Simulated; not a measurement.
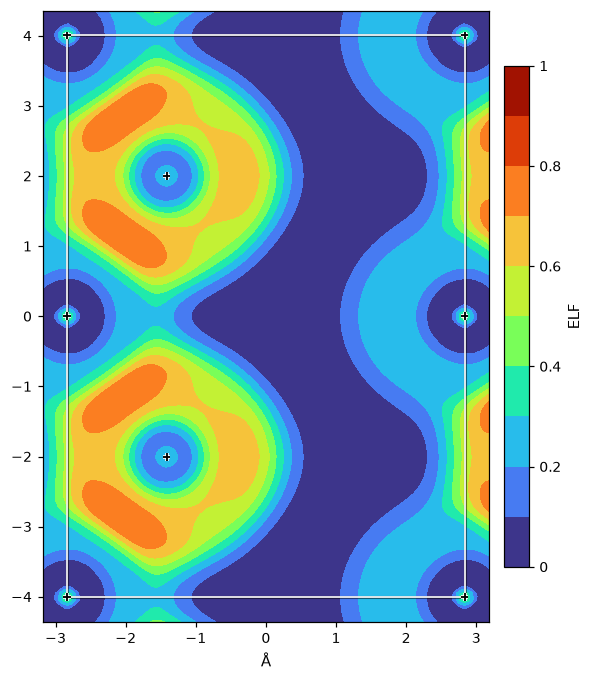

The ELF on a plane through atoms (crosses mark nuclei in the plane).

Level of theory: DFT r2SCAN, scalar-relativistic, plane waves, PAW.

Candidates:
A. Al3In5N8, a = 11.77 Å, b = 6.72 Å, c = 5.41 Å, α = 90.00°, β = 90.22°, γ = 90.00°. Space group Cm; a generated structure, not necessarily the stable one.
B. GaAs, a = 5.67 Å, b = 5.67 Å, c = 5.67 Å, α = 90.00°, β = 90.00°, γ = 90.00°. Space group F-43m.

**Which system is this?**

Candidate B: GaAs on the (101) plane of the conventional cell, which holds Ga and As. Ga–As (2.45 Å): the ELF peaks at about 0.80 between the atoms; a covalent bond.

Run time: one of the runs behind this (16 atoms in its input), needed 24 s (wall time) on 4 threads of AMD EPYC 9R45 (Zen 5), with a peak memory of 1.6 GiB. The host was shared, and the program was a development build.
